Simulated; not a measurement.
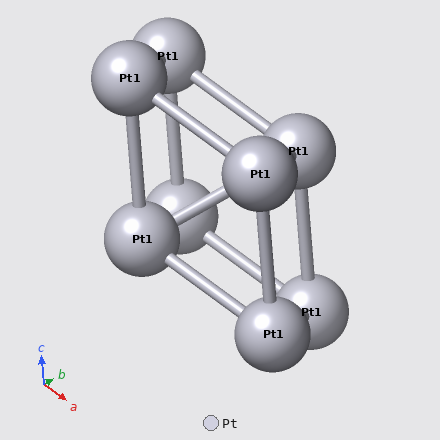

The system is Pt (Im-3m, No. 229; 1 atom in the cell); the picture shows the reference structure. The energy is mapped over two homogeneous strains (x, y and z along the cube axes). The first coordinate is: engineering shear strain xz; the second: engineering shear strain yz. Nothing is relaxed (symmetry fixes all fractional coordinates). Grid: 9 × 9 points; 15 points were computed and 66 follow by symmetry. Points are written as (first, second). All energies are given in meV/atom relative to the lowest grid point. Theory: DFT PBEsol, scalar-relativistic, plane waves, PAW. Settings: cutoff 420 eV, k-mesh 20×20×20, gaussian smearing 0.15 eV, no spin polarisation.

Its coordinates:

```
CELL_PARAMETERS angstrom
-1.56044 1.56044 1.56044
1.56044 -1.56044 1.56044
1.56044 1.56044 -1.56044
ATOMIC_POSITIONS crystal
Pt 0.00000 0.00000 0.00000
```

The input of one point:

```yaml
crystal:
  lattice:
    - [-1.5604422864, 1.5604422864, 1.5604422864]
    - [1.5604422864, -1.5604422864, 1.5604422864]
    - [1.5604422864, 1.5604422864, -1.5604422864]
  atoms:
    - { symbol: Pt, position: [0.0, 0.0, 0.0] }
basis:
  ecutwfc: 420
kpoints:
  mp_grid: { grid: [20, 20, 20] }
hamiltonian:
  xc: pbesol
  pseudopotentials: { kind: paw, paw: { folder: soft_1 } }
scf:
  occupations: { method: gaussian, width: 0.15 }
output:
  forces: true
  stress: true
  eigenvalues: true
  write_density: true
  write_potential: true
  elf: true
  volumetric_format: npy
```

Range: engineering shear strain xz from −30.0 to 30.0 %; engineering shear strain yz from −30.0 to 30.0 %.

**Predict the map.**

The lowest grid point is at (0.0 %, 0.0 %). No other kind of well shows on this grid. The highest grid point, (−30.0 %, −30.0 %), lies 1819 meV/atom above the lowest. Round the minimum the contours are nearly round: the two directions are equally stiff and uncoupled.

```csv
"second ↓, first →",−30.0,−22.5,−15.0,−7.5,0.0,7.5,15.0,22.5,30.0
30.0,1819,1329,992,804,746,804,992,1329,1819
22.5,1329,929,649,486,431,486,649,929,1329
15.0,992,649,397,244,193,244,397,649,992
7.5,804,486,244,97,49,97,244,486,804
0.0,746,431,193,49,0,49,193,431,746
−7.5,804,486,244,97,49,97,244,486,804
−15.0,992,649,397,244,193,244,397,649,992
−22.5,1329,929,649,486,431,486,649,929,1329
−30.0,1819,1329,992,804,746,804,992,1329,1819
```

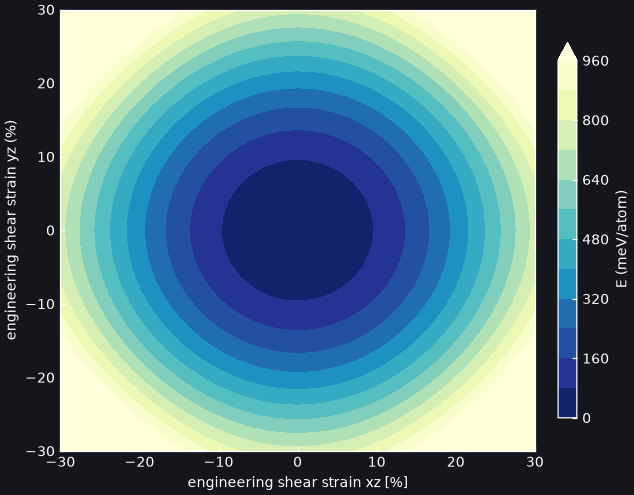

Drawn: filled contours, one colour for all values above the top of the scale. Between grid points the surface is interpolated.

Each point was launched as `dft run input.yaml --threads 1 --pin off --max-ram 2048MiB --backend cpu --events-out ev --progress --plain --runs-dir out`. Time for the 15 points that were run: 5.2 min on 1 thread of Intel(R) Xeon(R) Platinum 8488C (Sapphire Rapids), on a shared host.
